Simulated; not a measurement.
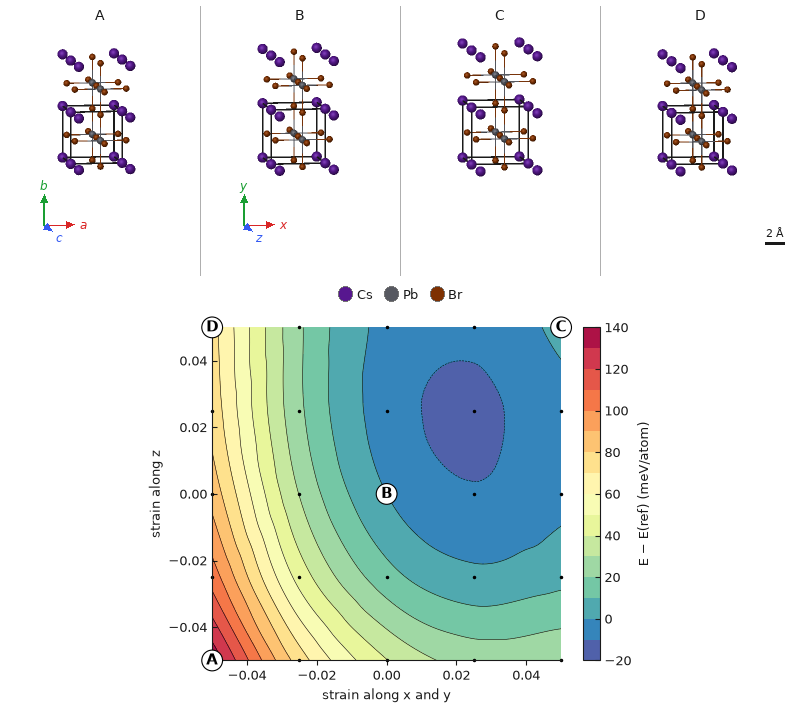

Crystalline CsPbBr₃ (Pm-3m): the cell is strained equally along x and y and separately along z, with the atoms kept at their fractional coordinates. x, y and z are the Cartesian axes of the input. The map is interpolated between the computed points (dots). The lettered frames are marked on it. Style: ball-and-stick. Shown: the cell of the calculation, repeated 1 × 2 × 2 with one cell outlined, along the c axis, with a slight tilt.

Method: DFT PBE, scalar-relativistic, plane waves, PAW. (plane-wave cutoff 420 eV; k-point mesh 6 × 6 × 6; occupations gaussian; smearing width 0.05 eV; no spin polarisation). Energies (free energies at the smearing named) are counted from the cell as listed in its source, which wasn't relaxed.

### What does the map show?

In pairs of (strain along x and y; strain along z): the lowest computed point lies at (0.025, 0.025) (−11.9 meV/atom), the highest at (−0.050, −0.050) (137.5 meV/atom). The valley is tilted: raising the in-plane strain is made harder by raising the strain along z. Over the ranges scanned the energy rises more along the first axis, the in-plane strain. The pressure runs from −1.2 GPa at (0.050, 0.050) to 6.9 GPa at (−0.050, −0.050). The frames lie at A (−0.050, −0.050): 137.5 meV/atom, B (0.000, 0.000): 0.0 meV/atom, C (0.050, 0.050): 2.6 meV/atom, D (−0.050, 0.050): 73.4 meV/atom.

The computed points:

Rows: strain along x and y; columns: strain along z; values in meV/atom.

|  | −0.050 | −0.025 | 0.000 | 0.025 | 0.050 |
| --- | --- | --- | --- | --- | --- |
| −0.050 | 137.5 | 105.7 | 86.3 | 76.3 | 73.4 |
| −0.025 | 75.3 | 46.4 | 29.6 | 22.2 | 21.7 |
| 0.000 | 40.4 | 14.2 | 0.0 | −5.1 | −3.3 |
| 0.025 | 26.5 | 2.8 | −9.0 | −11.9 | −8.0 |
| 0.050 | 28.6 | 7.2 | −2.4 | −3.2 | 2.6 |

Time and hardware: 24 of the runs behind this (PBE single point; inputs of 5 atoms) needed 6.3 to 18 s of wall time each (median 12 s), on one thread of Arm Neoverse V1. Launch command: `dft run input.yaml --threads 1 --pin off --max-ram 2560MiB --backend cpu --events-out ev --progress --plain --runs-dir out`. The hosts were shared, and the program was a development build.
